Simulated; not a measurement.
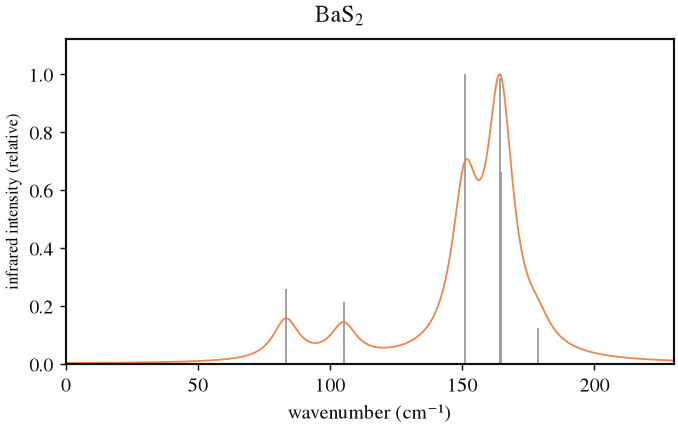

The picture above shows the infrared spectrum of the zone-centre phonons for BaS₂, space group C2/c (No. 15). Lines are broadened by Lorentzians of 12 cm⁻¹ full width; the spectrum is scaled to its strongest line. These are zero-field (TO) frequencies; inactive modes don't show.

Starting cell:
```yaml
crystal:
  lattice:
    - [4.54709, -2.34986, 0.00004]
    - [4.54709, 2.34986, 0.00004]
    - [-4.17913, 0.00000, 7.93348]
  atoms:
    - { symbol: Ba, position: [0.86077, 0.13923, 0.25000] }
    - { symbol: Ba, position: [0.13923, 0.86077, 0.75000] }
    - { symbol: S, position: [0.80185, 0.51614, 0.02145] }
    - { symbol: S, position: [0.48386, 0.19815, 0.47855] }
    - { symbol: S, position: [0.19815, 0.48386, 0.97855] }
    - { symbol: S, position: [0.51614, 0.80185, 0.52145] }
```

How it was computed, with an electronic-structure code: perturbation theory at the zone centre of a relaxed insulator, optical modes (intensities summed over a level), dielectric tensors and Born charges, a negative frequency is imaginary, spin-unpolarised plane waves. Level: PBEsol.

- periodic directions: 3
- potentials: PAW
- wave cutoff: 420 eV
- k mesh: 6×6×4

**Which are the strongest infrared lines?**

The strongest infrared line is at 151.1 cm⁻¹, followed by 164.3 (99 % of it), 164.6 (66 % of it) and 83.3 (26 % of it).

Limits of the calculation: response not fully shown to be converged on the k mesh.

The computed values:

```
frequency (cm⁻¹)  infrared ((debye/Å)²/amu)
            68.2                          0
            81.7                          0
            83.3                       1.78
           105.2                       1.48
           133.1                          0
           151.1                       6.91
           164.0                          0
           164.1                          0
           164.3                       6.82
           164.6                       4.59
           177.0                          0
           178.6                      0.853
           187.0                          0
           448.9                          0
           451.1                          0
```

The PBEsol phonon run behind this took 9.8 min of wall time on one thread of AMD EPYC 7R13 (Zen 3). Command: `dft run input.yaml --threads 1 --pin off --max-ram 29491MiB --backend cpu --events-out ev --progress --plain --runs-dir out`. The host was shared with other jobs. The program was a development build.
